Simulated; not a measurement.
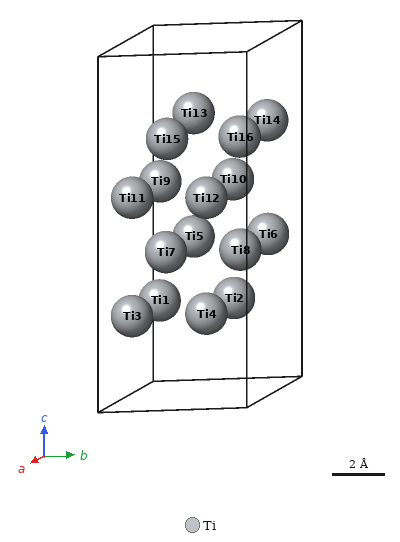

The structure as given in the input (spheres-only view of the cell of the calculation, with the vacuum cut short, seen slightly off an axis; atoms are numbered from 1 in the order of the input). An atom can appear more than once, as a periodic image.

Run report: Ti, single-point calculation (part 1 of 2)

- system: Ti (slab, 16 atoms in the cell)
- method: DFT PBE, scalar-relativistic, plane waves, PAW, no spin polarisation

The structure derives from an entry of the Crystallography Open Database. It belongs to a series of runs on one base structure; here: the slab at its places in the relaxed adsorbed structure. Figures and captions count atoms from 1; the log counts them from 0 in places.

## Input file
```yaml
crystal:
  lattice:
    - [5.8769161223, 0.0, 0.0]
    - [-2.9384580611, 5.0895586578, 0.0]
    - [0.0, 0.0, 26.181051022]
  atoms:
    - { symbol: Ti, position: [0.3333333333, 0.1666666667, 0.305564509] }
    - { symbol: Ti, position: [0.3333333333, 0.6666666667, 0.305564509] }
    - { symbol: Ti, position: [0.8333333333, 0.1666666667, 0.305564509] }
    - { symbol: Ti, position: [0.8333333333, 0.6666666667, 0.305564509] }
    - { symbol: Ti, position: [0.1666666667, 0.3333333333, 0.3943813027] }
    - { symbol: Ti, position: [0.1666666667, 0.8333333333, 0.3943813027] }
    - { symbol: Ti, position: [0.6666666667, 0.3333333333, 0.3943813027] }
    - { symbol: Ti, position: [0.6666666667, 0.8333333333, 0.3943813027] }
    - { symbol: Ti, position: [0.3300867874, 0.1701189684, 0.4878375413] }
    - { symbol: Ti, position: [0.3292485306, 0.6580920585, 0.4873231444] }
    - { symbol: Ti, position: [0.8419253434, 0.1711585943, 0.4872739794] }
    - { symbol: Ti, position: [0.833047648, 0.6670908717, 0.4831939052] }
    - { symbol: Ti, position: [0.1667153662, 0.3332606818, 0.5832911701] }
    - { symbol: Ti, position: [0.155918908, 0.823824288, 0.5680661469] }
    - { symbol: Ti, position: [0.6756075696, 0.3436590601, 0.5680789943] }
    - { symbol: Ti, position: [0.6709827324, 0.8296816458, 0.5678008444] }
basis:
  ecutwfc: 420
kpoints:
  mp_grid: { grid: [4, 4, 1] }
hamiltonian:
  xc: pbe
scf:
  occupations: { method: gaussian, width: 0.1 }
output:
  forces: true
  eigenvalues: true
  write_density: true
  volumetric_format: npy
efield:
  axis: 3
  dipole_correction: true
  ramp_width: 0.04
```

Machine: 4 threads of Arm Neoverse V1, 24 GiB of memory available, shared host.

Launch command:
```bash
dft run input.yaml --threads 4 --pin off --max-ram 10240MiB --backend cpu --events-out ev --progress --plain --runs-dir out
```

## The program's output
```
Engine: dft, aarch64-unknown-linux-gnu
Pseudopotentials: kind: paw
Pseudopotential: Ti, paw, valence charge 12, recommended cutoff 420 eV (normal), Ti.paw
Functional definition: PBE
  parameter kappa = 0.804
  parameter beta = 0.06672455060314922
  exchange = pbe_x(kappa = kappa, mu = beta*pi^2/3)
  correlation = pbe_c(beta = beta)
Crystal: 16 atoms, lattice volume = 783.099 Å³
Basis set: ecut = 420 eV, 15207 PW (Γ), exchange–correlation on 80×80×360 points (8 copies of the dense FFT grid, shifted against one another)
Bands: 116, of which v1, the nominal top of the filled ones, is band 96 counted from 1 (95 counted from 0)
Symmetry: 1 space group operations
Space group: P1 (ITA 1), of the structure as read, at distance tolerance 9.2e-5 Å
k-points: 10 of 16 (time reversal used)
Non-local potential: Ti, projectors of the file, l = 0: 3, l = 1: 2, l = 2: 3, l = 3: 1
PAW form: soft (Blöchl's): semilocal exchange-correlation on the pseudo side does not see the compensation charge
PAW one-centre angular grid: Ti, 590 points (default); XC on 64 Gauss nodes
Initial density: superposition of atomic densities (neutral atoms: chi_scale 0, normalization atom), corrected by the library's trained network
Initial wavefunctions: pseudopotential atomic-orbital guess
Functional: x = pbe(κ = 0.804, μ = 0.2195149727645171), c = pbe(β = 0.06672455060314922)
SCF iter   1: F=—  HF=-39987.075847 eV  |F-HF|=—  |Δ(HF+E_count)|=         —  Δρ=6.25e-3  dr2=2.51e0  ethr=1.77e-3  p=0.028 e·Å  D=6.48e-3 V/Å  ΔV_dip=-0.17 eV  dr2_dipole=7.02e-1  V_vac-E_F(+/−)=3.94/4.11 eV  ⟨swp⟩=8.7  Hψ=5372  notcnv=0
efield: sawtooth ramp at fractional position 0.9244 (placed from the atoms, in the widest stretch of the axis that holds none; the zero of the levels goes with the place), width 0.0400; the density the first Hamiltonian is built on has a dipole p = 0.028 e·Å; the dipole correction subtracts the counter field D = 6.48e-3 V/Å, which shifts the + side's vacuum level by -0.17 eV against the − side's; the planar-averaged density in the ramp window peaks in size at 1.8e-5 e/Å³
preconditioner: auto → LDOS  [metal: Δε(μ)=0.036 eV  Ē_g=2.106 eV  σ=0.100 eV  W_gap=0.20  n_scr=124 (ndim 8)  ℏωp=10.6 eV  f_vac=0.569  D(μ)=29.24/eV (n_scr^D=254)  β→1.0]
SCF iter   2: F=—  HF=-39987.048628 eV  |F-HF|=—  |Δ(HF+E_count)|=   2.72e-2  Δρ=2.73e-3  dr2=1.90e-1  ethr=1.31e-3  p=0.022 e·Å  D=5.06e-3 V/Å  ΔV_dip=-0.13 eV  dr2_dipole=6.37e-3  V_vac-E_F(+/−)=4.26/4.39 eV  ⟨swp⟩=2.0  Hψ=1416  notcnv=0  defer=28
SCF iter   3: F=—  HF=-39987.045282 eV  |F-HF|=—  |Δ(HF+E_count)|=   3.35e-3  Δρ=8.86e-4  dr2=2.41e-2  ethr=9.87e-5  p=0.025 e·Å  D=5.73e-3 V/Å  ΔV_dip=-0.15 eV  dr2_dipole=2.75e-3  V_vac-E_F(+/−)=4.25/4.40 eV  ⟨swp⟩=2.0  Hψ=1561  notcnv=0  defer=33
SCF iter   4: F=—  HF=-39987.044930 eV  |F-HF|=—  |Δ(HF+E_count)|=   3.53e-4  Δρ=2.43e-4  dr2=1.09e-3  ethr=1.26e-5  p=0.028 e·Å  D=6.37e-3 V/Å  ΔV_dip=-0.17 eV  dr2_dipole=3.90e-5  V_vac-E_F(+/−)=4.27/4.44 eV  ⟨swp⟩=2.0  Hψ=1402  notcnv=0  defer=33
SCF iter   5: F=—  HF=-39987.045074 eV  |F-HF|=—  |Δ(HF+E_count)|=   1.44e-4  Δρ=1.05e-4  dr2=1.50e-4  ethr=5.69e-7  p=0.030 e·Å  D=6.83e-3 V/Å  ΔV_dip=-0.18 eV  dr2_dipole=4.67e-9  V_vac-E_F(+/−)=4.28/4.46 eV  ⟨swp⟩=2.2  Hψ=1486  notcnv=0  defer=33
SCF iter   6: F=—  HF=-39987.045108 eV  |F-HF|=—  |Δ(HF+E_count)|=   3.43e-5  Δρ=4.32e-5  dr2=4.58e-5  ethr=7.79e-8  p=0.031 e·Å  D=7.09e-3 V/Å  ΔV_dip=-0.19 eV  dr2_dipole=4.79e-7  V_vac-E_F(+/−)=4.28/4.47 eV  ⟨swp⟩=2.0  Hψ=1472  notcnv=0  defer=33
SCF iter   7: F=—  HF=-39987.045274 eV  |F-HF|=—  |Δ(HF+E_count)|=   1.66e-4  Δρ=1.84e-5  dr2=8.97e-6  ethr=2.39e-8  p=0.031 e·Å  D=7.22e-3 V/Å  ΔV_dip=-0.19 eV  dr2_dipole=1.27e-7  V_vac-E_F(+/−)=4.28/4.47 eV  ⟨swp⟩=2.0  Hψ=1475  notcnv=0  defer=12
SCF iter   8: F=—  HF=-39987.045275 eV  |F-HF|=—  |Δ(HF+E_count)|=   1.37e-6  Δρ=6.63e-6  dr2=6.51e-7  ethr=4.67e-9  p=0.032 e·Å  D=7.28e-3 V/Å  ΔV_dip=-0.19 eV  dr2_dipole=9.69e-10  V_vac-E_F(+/−)=4.28/4.47 eV  ⟨swp⟩=2.1  Hψ=1446  notcnv=0  defer=12
SCF iter   9: F=-39987.045276 eV  HF=-39987.045276 eV  |F-HF|=4.07e-8  |Δ(HF+E_count)|=   2.94e-7  Δρ=2.37e-6  dr2=7.39e-8  ethr=5.21e-11  p=0.032 e·Å  D=7.31e-3 V/Å  ΔV_dip=-0.19 eV  dr2_dipole=2.77e-9  V_vac-E_F(+/−)=4.28/4.47 eV  ⟨swp⟩=16.4  Hψ=4940  notcnv=0
SCF 1 converged in 9 iterations: F = -39987.045276 eV  dr2 = 7.39e-8
  greatest PAW one-centre occupation: 0.999 electrons in one spin orbital (limit 2), on the Ti atom at site 11 (counted from 0), in its partial waves of l = 0
```

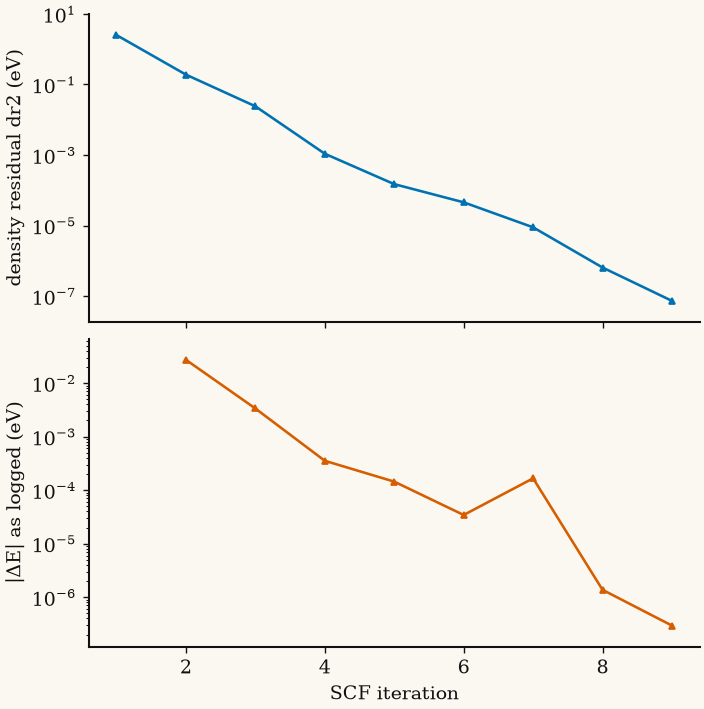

Convergence of the self-consistent field: density residual dr2 and size of the energy change against the SCF iteration. The residual falls at every step.

```
SCF converged after 9 iterations
Free energy (F): -39987.045276 eV
Harris-Foulkes:  -39987.045276 eV  (|F-HF|=4.07e-8)
Internal energy: -39986.891285 eV  (E = F + TS)
E sigma→0 (E₀):  -39986.968280 eV
Entropy (-TS):   -0.153991 eV (-9.624 meV/atom)
Fermi energy:    2.055043 eV
Dipole field:    D = 0.007346 V/Å  (p = 0.031790 e·Å, saw-weighted, corrected)
Work function:   Φ+ = 4.2816 eV   Φ− = 4.4739 eV
Levels:          The Fermi level and band energies are counted from a zero that moves with the ramp; work functions are not
--- Per-component energies (eV) ---
  E_band       = -4688.404910
  E_kinetic    = 4342.672177
  E_local      = -219429.473794  (includes V_loc(G=0)·N_el)
  E_nonlocal   = 136.970307
  E_hartree    = 107466.840042
  E_xc         = -1548.014100
  E_vxc        = -1935.425078  (∫ρ·V_xc dr)
  E_paw        = -16763.067256  (= ΣΔE_a)
  E_vpaw       = -2737.041712  (= ΣTr[D̂ρ^β])
  E_aug_tail   = 0.001917  (compensation charges beyond the density's cutoff)
  E_efield     = 0.000117  (sawtooth field / dipole correction)
  E_vefield    = 0.180697  (∫n·V_field dr)
  E_ewald      = 85807.179305
  E_smearing   = -0.153991  (= −TS)
  E_closure    = -0.000000  (closes the sum)
  Σ components = -39987.045276   (vs F -39987.045276, Δ=0.00e0)
--- Forces (eV/Å), atoms counted from 1 ---
  atom   1  Ti    -0.00078246     0.00036868     0.61410691
  atom   2  Ti     0.00751725     0.00503682     0.60763396
  atom   3  Ti    -0.00037567    -0.00880680     0.60625526
  atom   4  Ti    -0.00461678     0.00285134     0.57062944
  atom   5  Ti     0.01853378    -0.01045518    -0.31770280
  atom   6  Ti     0.07007200     0.04944448    -0.68939994
  atom   7  Ti    -0.01022047    -0.08402844    -0.69173016
  atom   8  Ti    -0.07491073     0.04343554    -0.71042444
  atom   9  Ti    -0.05968627     0.02584175     0.17092649
  atom  10  Ti     0.00994271    -0.07384524     0.16829935
  atom  11  Ti     0.07632590     0.02853243     0.17340158
  atom  12  Ti    -0.01274526     0.00446594     0.01805332
  atom  13  Ti    -0.00974137     0.00314952    -0.80979891
  atom  14  Ti    -0.02513405     0.03387876     0.09674031
  atom  15  Ti    -0.03275250     0.01471414     0.09442819
  atom  16  Ti     0.04858000    -0.03458603     0.09856763
  max |Σ_I F_I| component: 1.38e-5 eV/Å
--- Band table (eV; the first three rows and the last of 10) ---
  k-point 0: bands = ["-55.0349", "-54.8778", "-54.8079", "-54.7983", "-54.7965", "-54.7459", "-54.6771", "-54.6724", "-54.6712", "-54.6040", "-54.6001", "-54.5983", "-54.5933", "-54.5512", "-54.5451", "-54.5096", "-31.4416", "-31.3561", "-31.3535", "-31.3309", "-31.3204", "-31.3199", "-31.3177", "-31.2685", "-31.2611", "-31.2607", "-31.2603", "-31.2241", "-31.2054", "-31.2042", "-31.0617", "-31.0608", "-31.0529", "-31.0438", "-31.0029", "-31.0019", "-30.9506", "-30.9496", "-30.9475", "-30.9290", "-30.9269", "-30.9251", "-30.8785", "-30.8532", "-30.8364", "-30.8361", "-30.8241", "-30.8225", "-30.7831", "-30.7784", "-30.7660", "-30.7571", "-30.7530", "-30.7402", "-30.7320", "-30.7311", "-30.6855", "-30.6703", "-30.6655", "-30.6618", "-30.6588", "-30.6585", "-30.5890", "-30.5880", "-3.6888", "-2.7464", "-1.5546", "-0.7485", "-0.4266", "-0.3669", "-0.3642", "-0.2656", "-0.2631", "-0.2402", "-0.0524", "-0.0038", "-0.0026", "0.0838", "0.1207", "0.1228", "0.6668", "0.6722", "0.6781", "0.9772", "0.9796", "1.0366", "1.3229", "1.3237", "1.3285", "1.8299", "2.0170", "2.1342", "2.1619", "2.1632", "2.4363", "2.4872", "2.5548", "2.5601", "2.5934", "2.6711", "2.6821", "2.7522", "2.7540", "2.7618", "2.8095", "2.8116", "2.8904", "2.8911", "2.9099", "3.1054", "3.1087", "3.1353", "3.1396", "3.1506", "3.2013", "3.2061"]
```

Run time: the PBE single point behind this (16 atoms in its input) needed 27 s of wall time on 4 threads of Arm Neoverse V1. The machine was shared with other jobs. The program was a development build.
